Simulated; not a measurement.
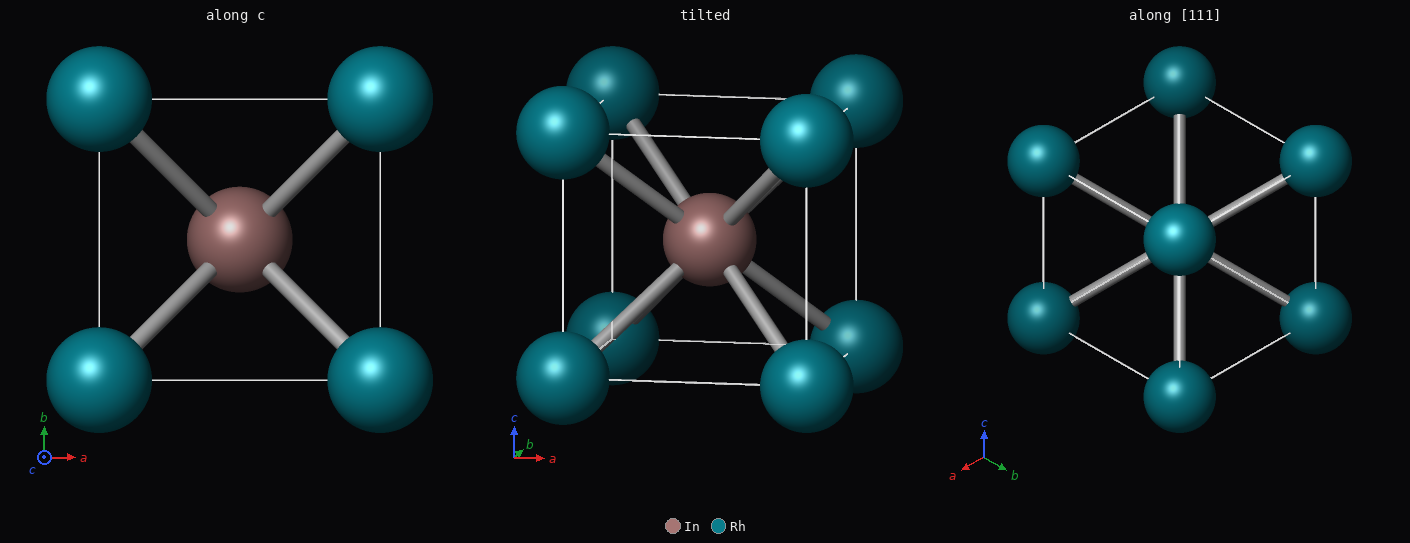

Figure: ball-and-stick view along the c axis, slightly off an axis and along [111]. The frame is the conventional unit cell; atoms at its boundary are shown with their periodic copies. Cell: a = 3.131 Å, b = 3.131 Å, c = 3.131 Å, α = 90.00°, β = 90.00°, γ = 90.00°.

State composition, symmetry and coordination.

- The formula is InRh.
- It belongs to space group Pm-3m (No. 221) and has a primitive cubic lattice.
- In terms of structure types, this is caesium chloride (CsCl, B2) type.
- Content of the cell: 1 In, 1 Rh (Z = 1).
- Each In atom has eight Rh in a cubic arrangement at about 2.7 Å around it. Rh is linked to eight In in a cubic arrangement at about 2.7 Å.
- The bonds build a three-dimensional framework.

The structure comes from a structure as deposited in the Crystallography Open Database. The cell was then strained or its atoms displaced on purpose. The program was used for an electronic-structure calculation on it.

At this level of theory the cell isn't at rest (compressed, at 19 GPa), so its distances can differ from those at equilibrium, the more so the softer the solid.

Run time: the run behind this (2 atoms in its input) took 7.2 s (wall time) on one thread (processor not recorded). The program was a development build.
